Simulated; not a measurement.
Hf3N4: single-point calculation (part 2 of 2)

The same run, continued: Hf3N4 (42 atoms in the cell); DFT PBE, scalar-relativistic, plane waves, PAW, no spin polarisation; cutoff 420 eV, 2×2×2 k-mesh, Gaussian smearing of 0.05 eV. The structure derives from a Materials Project entry.

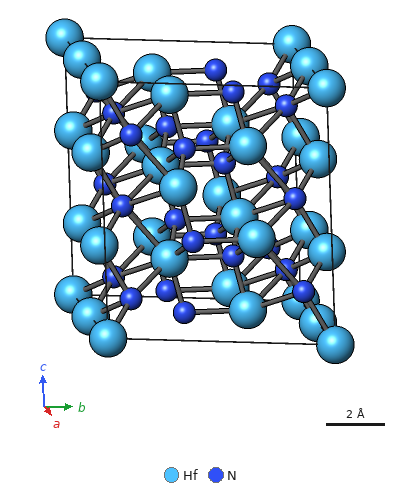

**Figure 1.** The input geometry (ball-and-stick view of the cell of the calculation, seen slightly off an axis). An atom can appear more than once, as a periodic image.

**Output, continued**
```
--- Forces (eV/Å), atoms counted from 1 ---
  atom   1  Hf    -0.01810817     0.01179153     0.08269421
  atom   2  Hf    -0.01810817     0.01179153     0.08269421
  atom   3  Hf    -0.01810817     0.01179153     0.08269421
  atom   4  Hf    -0.01810817     0.01179153     0.08269421
  atom   5  Hf    -0.01810817     0.01179153     0.08269421
  atom   6  Hf    -0.01810817     0.01179153     0.08269421
  atom   7  Hf     0.01810817    -0.01179153    -0.08269421
  atom   8  Hf     0.01810817    -0.01179153    -0.08269421
  atom   9  Hf     0.01810817    -0.01179153    -0.08269421
  atom  10  Hf     0.01810817    -0.01179153    -0.08269421
  atom  11  Hf     0.01810817    -0.01179153    -0.08269421
  atom  12  Hf     0.01810817    -0.01179153    -0.08269421
  atom  13  Hf     0.00000000    -0.00000000     0.00000000
  atom  14  Hf    -0.00000000     0.00000000     0.00000000
  atom  15  Hf     0.00000000     0.00000000     0.00000000
  atom  16  Hf     0.00000000    -0.00000000     0.00000000
  atom  17  Hf     0.00000000    -0.00000000     0.00000000
  atom  18  Hf    -0.00000000     0.00000000    -0.00000000
  atom  19  N      0.00768200    -0.00347600    -0.03439717
  atom  20  N      0.00768200    -0.00347600    -0.03439717
  atom  21  N      0.00768200    -0.00347600    -0.03439717
  atom  22  N      0.00768200    -0.00347600    -0.03439717
  atom  23  N      0.00768200    -0.00347600    -0.03439717
  atom  24  N      0.00768200    -0.00347600    -0.03439717
  atom  25  N      0.02201411    -0.01309568    -0.01943574
  atom  26  N      0.02201411    -0.01309568    -0.01943574
  atom  27  N      0.02201411    -0.01309568    -0.01943574
  atom  28  N      0.02201411    -0.01309568    -0.01943574
  atom  29  N      0.02201411    -0.01309568    -0.01943574
  atom  30  N      0.02201411    -0.01309568    -0.01943574
  atom  31  N     -0.02201411     0.01309568     0.01943574
  atom  32  N     -0.02201411     0.01309568     0.01943574
  atom  33  N     -0.02201411     0.01309568     0.01943574
  atom  34  N     -0.02201411     0.01309568     0.01943574
  atom  35  N     -0.02201411     0.01309568     0.01943574
  atom  36  N     -0.02201411     0.01309568     0.01943574
  atom  37  N     -0.00768200     0.00347600     0.03439717
  atom  38  N     -0.00768200     0.00347600     0.03439717
  atom  39  N     -0.00768200     0.00347600     0.03439717
  atom  40  N     -0.00768200     0.00347600     0.03439717
  atom  41  N     -0.00768200     0.00347600     0.03439717
  atom  42  N     -0.00768200     0.00347600     0.03439717
  max |Σ_I F_I| component: 9.02e-17 eV/Å
--- Band table (eV; the first three rows and the last of 8) ---
  k-point 0: bands = ["-43.5873", "-43.5750", "-43.5750", "-43.5708", "-43.5708", "-43.5708", "-42.6998", "-42.6859", "-42.6827", "-42.6827", ... 130 levels left out ..., "7.3867", "7.3889", "7.3889", "7.3895", "7.3896", "7.3896", "7.3896", "7.3906", "7.3944", "7.3944", "7.3958", "7.3969", "7.3969", "7.3997", "7.4014", "7.4014", "7.4020", "7.4020", "7.4033", "7.4039", "7.4039", "7.4048", "7.4063", "7.4067", "7.4067", "7.4099", "7.4099", "7.4105", "7.4105",
      "7.4129", "7.4129", "7.4151", "7.4151", "7.4188", "7.4188", "7.4194", "7.4194", "7.4229", "7.4229", "7.4240", "7.4277", "7.4284", "7.4284", "7.4295", "7.4295", "7.4297", "7.4297", "7.4318", "7.4342", "7.4342", "7.4361", "7.4361", "7.4371", "7.4371", "7.4405", "7.4407", "7.4452", "7.4452", "7.4469", "7.4519", "7.4519", "7.4544", "7.4544", "7.4561", "7.4564", "7.4564", "7.4620", "7.4620", "7.4918",
      "7.4926", "7.5200", "7.5233", "7.5233", "7.5260", "7.5326", "7.5326", "7.5572", "7.5674", "7.5674", "7.6303", "7.6303", "7.7641", "12.6091", "12.6091", "12.6741", "12.7506", "12.7506", "12.7867", "13.0784", "13.7822", "13.7822", "13.8688", "13.8689", "13.9488", "13.9488", "14.0626", "14.0626", "14.1530", "14.1530", "14.1670", "14.1670", "14.3168", "14.4151", "14.4151", "14.6071", "14.6071", "14.6546", "14.7090", "14.7090",
      "14.7859", "14.8966", "14.8966", "14.9397", "15.0402", "15.0402", "15.0708", "15.0708", "15.1495", "15.1495", "15.1970", "15.1971", "15.2578", "15.2676", "15.2676", "15.5247", "15.9121", "15.9572", "15.9572", "16.0986", "16.0986", "16.1515", "16.1515", "16.3563", "16.3771", "16.3771", "16.3995", "16.7677", "16.8264", "16.8264", "16.8773", "16.8773", "17.1852", "17.1852", "17.3375", "17.3375", "17.3637", "17.4582", "17.4582", "17.6372",
      "17.6372", "17.6465", "17.6470", "17.6518", "18.8379", "20.1903", "20.1903", "20.2908", "20.3906", "20.3914", "20.5307", "20.5966", "20.5966", "21.7932", "21.7932", "21.8943", "21.8943", "21.8970", "21.8970", "21.9660", "21.9660", "22.0579", "22.1167", "22.2635", "22.2958", "22.2958", "22.4368", "22.4368", "22.4791", "22.6020", "22.6024", "22.7439", "22.7443", "22.9159", "23.0003", "23.0003", "23.0305", "23.0305", "23.1247", "23.3313",
      "23.3313", "23.3425", "23.4176", "23.4176", "23.4224", "23.4224", "23.5317", "23.5426", "23.5426", "23.6825", "23.8083"]
  k-point 1: bands = ["-43.5832", "-43.5832", "-43.5708", "-43.5708", "-43.5708", "-43.5708", "-42.6943", "-42.6943", "-42.6820", "-42.6820", ... 130 levels left out ..., "7.3884", "7.3884", "7.3888", "7.3888", "7.3896", "7.3898", "7.3898", "7.3907", "7.3931", "7.3931", "7.3955", "7.3959", "7.3998", "7.4010", "7.4014", "7.4014", "7.4040", "7.4040", "7.4047", "7.4049", "7.4064", "7.4067", "7.4073", "7.4073", "7.4081", "7.4081", "7.4081", "7.4081", "7.4087",
      "7.4087", "7.4124", "7.4124", "7.4165", "7.4165", "7.4172", "7.4172", "7.4240", "7.4241", "7.4243", "7.4277", "7.4284", "7.4284", "7.4297", "7.4297", "7.4313", "7.4313", "7.4317", "7.4345", "7.4356", "7.4356", "7.4359", "7.4359", "7.4384", "7.4404", "7.4405", "7.4408", "7.4435", "7.4435", "7.4469", "7.4472", "7.4512", "7.4512", "7.4546", "7.4546", "7.4557", "7.4560", "7.4788", "7.4788", "7.4803",
      "7.4803", "7.5199", "7.5207", "7.5207", "7.5297", "7.5354", "7.5354", "7.5522", "7.5571", "7.5686", "7.5686", "7.7179", "7.7179", "12.0305", "12.6738", "12.7867", "13.0751", "13.0751", "13.2746", "13.2746", "13.2844", "13.2844", "13.6724", "13.6724", "13.8885", "13.9362", "13.9362", "14.1849", "14.1849", "14.2385", "14.2385", "14.2785", "14.2785", "14.2991", "14.3170", "14.4557", "14.4557", "14.6545", "14.7586", "14.7586",
      "14.7859", "14.8817", "15.0128", "15.0381", "15.0381", "15.0430", "15.1181", "15.1460", "15.1460", "15.2575", "15.3132", "15.3132", "15.3737", "15.5080", "15.5080", "15.5246", "15.6809", "15.6809", "16.0619", "16.0619", "16.0982", "16.0982", "16.2299", "16.2299", "16.3566", "16.4003", "16.5475", "16.7675", "16.8426", "16.8426", "17.0867", "17.0867", "17.1363", "17.1363", "17.1440", "17.1440", "17.3220", "17.3350", "17.3634", "17.6462",
      "17.6462", "17.6522", "17.7368", "18.1687", "18.1687", "19.9398", "20.2905", "20.3320", "20.3320", "20.7780", "20.7780", "21.2289", "21.2289", "21.4017", "21.4017", "21.4280", "21.4280", "21.9493", "21.9493", "22.0371", "22.0371", "22.1167", "22.2588", "22.2588", "22.2627", "22.4793", "22.5143", "22.5143", "22.5494", "22.6021", "22.6531", "22.6531", "22.6938", "22.7984", "22.8116", "22.8116", "22.8341", "22.8341", "22.9109", "22.9163",
      "23.3077", "23.3077", "23.3426", "23.3842", "23.3842", "23.5323", "23.6823", "23.7109", "23.7109", "23.7604", "23.8198"]
  k-point 2: bands = ["-43.5873", "-43.5750", "-43.5750", "-43.5708", "-43.5708", "-43.5708", "-42.6999", "-42.6858", "-42.6827", "-42.6827", ... 130 levels left out ..., "7.3855", "7.3884", "7.3884", "7.3890", "7.3891", "7.3896", "7.3898", "7.3898", "7.3936", "7.3936", "7.3955", "7.3965", "7.3965", "7.4010", "7.4014", "7.4014", "7.4026", "7.4027", "7.4039", "7.4039", "7.4050", "7.4067", "7.4070", "7.4073", "7.4073", "7.4109", "7.4109", "7.4115", "7.4115",
      "7.4124", "7.4124", "7.4135", "7.4135", "7.4193", "7.4193", "7.4193", "7.4193", "7.4236", "7.4236", "7.4241", "7.4243", "7.4284", "7.4284", "7.4297", "7.4297", "7.4313", "7.4313", "7.4344", "7.4354", "7.4354", "7.4356", "7.4356", "7.4372", "7.4372", "7.4384", "7.4404", "7.4435", "7.4435", "7.4472", "7.4512", "7.4512", "7.4546", "7.4546", "7.4557", "7.4567", "7.4567", "7.4617", "7.4617", "7.4918",
      "7.4926", "7.5207", "7.5207", "7.5292", "7.5292", "7.5297", "7.5522", "7.5686", "7.5686", "7.5735", "7.6319", "7.6319", "7.6870", "12.0304", "12.8343", "12.8343", "13.0752", "13.0752", "13.2844", "13.2844", "13.5149", "13.5149", "13.6755", "13.7387", "13.8885", "13.9362", "13.9362", "14.0224", "14.0224", "14.1362", "14.1363", "14.2284", "14.2284", "14.2991", "14.4557", "14.4557", "14.5730", "14.5730", "14.6945", "14.6945",
      "14.7586", "14.7586", "14.8817", "15.0128", "15.0381", "15.0381", "15.0430", "15.1181", "15.1251", "15.1251", "15.3738", "15.3946", "15.3946", "15.4058", "15.4059", "15.5080", "15.5080", "15.8987", "15.8987", "16.0619", "16.0619", "16.1738", "16.1738", "16.2299", "16.2299", "16.5475", "16.8426", "16.8426", "16.8562", "16.8562", "16.9031", "16.9031", "17.1440", "17.1440", "17.1511", "17.3220", "17.3350", "17.6462", "17.6462", "17.6874",
      "17.6879", "17.7368", "17.8405", "17.8405", "17.9131", "19.9398", "20.4073", "20.4073", "20.6525", "20.6535", "20.7780", "20.7780", "20.9086", "21.4017", "21.4017", "21.7840", "21.7842", "21.9861", "21.9861", "22.0371", "22.0371", "22.0698", "22.1150", "22.1150", "22.2588", "22.2588", "22.5494", "22.6020", "22.6024", "22.6024", "22.6938", "22.7657", "22.7657", "22.7984", "22.8116", "22.8116", "22.9109", "22.9733", "22.9733", "22.9825",
      "22.9825", "23.3841", "23.3841", "23.5788", "23.5788", "23.6173", "23.6173", "23.6528", "23.7109", "23.7109", "23.7604"]
  k-point 7: bands = ["-43.5791", "-43.5791", "-43.5765", "-43.5765", "-43.5693", "-43.5693", "-42.6886", "-42.6886", "-42.6849", "-42.6849", ... 130 levels left out ..., "7.3850", "7.3850", "7.3903", "7.3903", "7.3904", "7.3904", "7.3909", "7.3909", "7.3910", "7.3910", "7.3953", "7.3953", "7.3985", "7.3985", "7.3985", "7.3985", "7.4005", "7.4005", "7.4047", "7.4047", "7.4069", "7.4069", "7.4076", "7.4076", "7.4083", "7.4083", "7.4117", "7.4117", "7.4126",
      "7.4126", "7.4127", "7.4127", "7.4139", "7.4139", "7.4142", "7.4142", "7.4176", "7.4176", "7.4194", "7.4194", "7.4228", "7.4228", "7.4281", "7.4281", "7.4286", "7.4286", "7.4301", "7.4301", "7.4324", "7.4324", "7.4340", "7.4340", "7.4361", "7.4361", "7.4370", "7.4370", "7.4503", "7.4503", "7.4557", "7.4557", "7.4566", "7.4566", "7.4603", "7.4603", "7.4637", "7.4637", "7.4671", "7.4671", "7.4700",
      "7.4700", "7.5200", "7.5200", "7.5348", "7.5348", "7.5374", "7.5374", "7.5380", "7.5380", "7.6496", "7.6496", "7.6755", "7.6755", "12.9027", "12.9027", "13.0629", "13.0629", "13.1132", "13.1132", "13.7544", "13.7544", "13.8115", "13.8115", "13.8152", "13.8152", "13.8872", "13.8872", "13.9289", "13.9289", "14.1564", "14.1564", "14.1906", "14.1906", "14.4676", "14.4676", "14.5114", "14.5114", "14.5258", "14.5258", "14.7068",
      "14.7068", "14.7998", "14.7998", "14.9020", "14.9020", "14.9888", "14.9888", "15.0384", "15.0384", "15.0607", "15.0607", "15.0680", "15.0680", "15.5328", "15.5328", "15.7365", "15.7365", "15.9383", "15.9383", "15.9945", "15.9945", "16.1651", "16.1651", "16.2256", "16.2256", "16.3628", "16.3628", "16.5457", "16.5457", "16.6128", "16.6128", "16.8104", "16.8104", "16.9859", "16.9859", "17.1580", "17.1580", "17.3830", "17.3830", "17.5454",
      "17.5454", "17.6038", "17.6038", "17.9707", "17.9707", "20.6156", "20.6156", "20.6565", "20.6565", "20.7221", "20.7221", "21.1043", "21.1043", "21.5364", "21.5364", "21.6098", "21.6098", "21.7680", "21.7680", "21.8744", "21.8744", "22.0123", "22.0123", "22.1720", "22.1720", "22.2804", "22.2804", "22.4099", "22.4099", "22.4377", "22.4377", "22.7139", "22.7139", "22.8526", "22.8526", "22.8681", "22.8681", "23.0859", "23.0859", "23.2621",
      "23.2621", "23.4469", "23.4469", "23.4563", "23.4563", "23.4649", "23.4649", "23.6541", "23.6541", "23.7547", "23.7547"]
```

**Results in brief**

| quantity | value |
| --- | --- |
| outcome | converged |
| space group (tolerance 0.01 Å) | R-3m (166) |
| electrons treated | 588 |
| free energy | −292264.0418 eV |
| Fermi energy | 19.388 eV |
| gap on the k-point mesh | 1.10 eV |
| largest force (length of the vector) | 0.085 eV/Å |
| hardware | 4 threads of Arm Neoverse N1, 24 GiB of memory available, shared host |
| wall time | 59 s (CPU time 3.8 min) |
| peak memory | 3.7 GiB |

**Notes**

Warnings of the run: the structure was made exactly symmetric. Spin–orbit coupling is left out, which matters for Hf.
